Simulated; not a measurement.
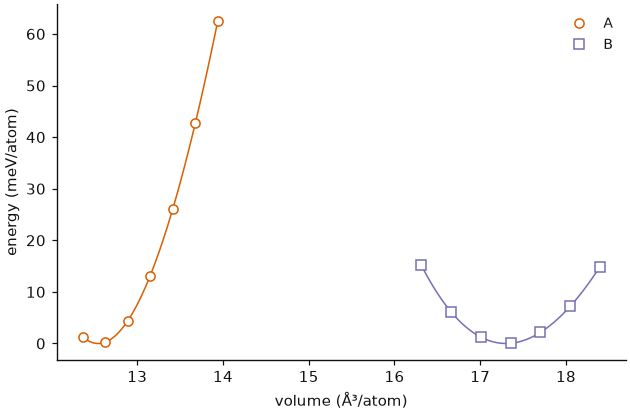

The figure compares two calculations of the energy against volume, each curve from its own zero. The first is for PbO₂, space group Fm-3m (No. 225).

The cell holds 3 atoms.

How it was computed, with an electronic-structure code: plane-wave DFT, no spin polarisation; energies at scaled volumes of the given cell, shape and fractions fixed, counted from the fit's minimum, third-order Birch-Murnaghan fit. Level: r2SCAN.

```csv
setting,value
k mesh,9×9×9
occupations,Fermi–Dirac
smearing width,0.05 eV
potentials,built-in PAW
wave cutoff,500 eV
density cutoff,2000 eV
```

In the second, O is replaced by F on all its sites, which gives PbF₂ in the same structure. The second calculation uses k mesh 8×8×8.

### Which of A and B is the second calculation, and what did the change do?

B. The equilibrium volume rises from 12.54 to 17.30 Å³/atom (+38 %) and the bulk modulus falls from 157 to 77 GPa (−51 %).

For both, limits of the calculation: spin-orbit coupling left out, heavy elements.

V0 and the bulk modulus come from third-order Birch–Murnaghan fits.

Of two timed runs behind this (r2SCAN equation of state; inputs of 3 atoms), the shorter took 7.9 s of wall time and the longer 31 s, on 2 threads of AMD EPYC 7R43 (Zen 3) or Intel Xeon 6975P-C (Granite Rapids). The hosts were shared with other jobs. The program was a development build.
